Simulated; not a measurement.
A structure file:

```xyz
4
Lattice="4.2985 0.0000 0.0000 -2.1492 3.7226 0.0000 0.0000 0.0000 7.0152" Properties=species:S:1:pos:R:3 pbc="T T T"
Cd    2.1492    1.2409    0.0000
Cd    0.0000    2.4817    3.5076
Se    2.1492    1.2409    2.6307
Se    0.0000    2.4817    6.1383
```

### Give a crystallographic description of this input.

Composition: CdSe. The atoms follow space group P6_3mc (No. 186); the Bravais lattice is primitive hexagonal. Type of structure: wurtzite. Counting shared atoms by their share gives 2 Cd, 2 Se, or 4 atoms. The neighbours of Cd are four Se in a tetrahedral arrangement at 2.63 Å. About every Se there are four Cd in a tetrahedral arrangement at 2.63 Å. The bonds build a three-dimensional framework.

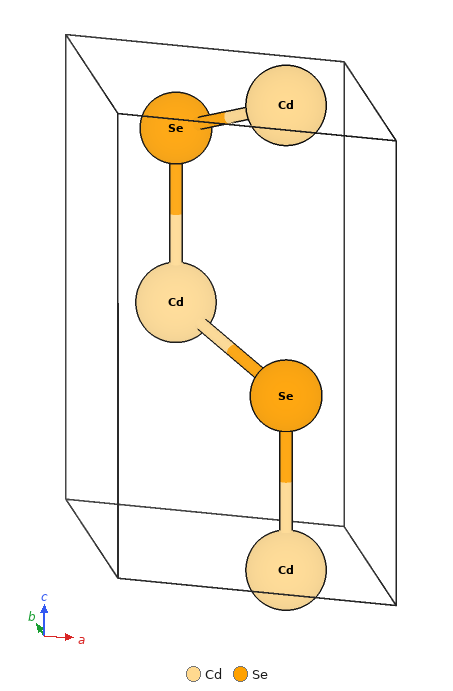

Ball-and-stick drawing of the structure, looking slightly off an axis. Lines trace the edges of the conventional unit cell.

Starting structure: a structure as deposited in the Crystallography Open Database. Earlier steps of the study may have refined or changed the cell and positions. The program was used for an electronic-structure calculation on it.

Timing: the PBEsol single point behind this (4 atoms in its input) needed 9.7 min of wall time on 4 threads of Intel Xeon Platinum 8259CL (Skylake/Cascade Lake), with a peak memory of 1.7 GiB. The host was shared, so the time is rough. The program was a development build.
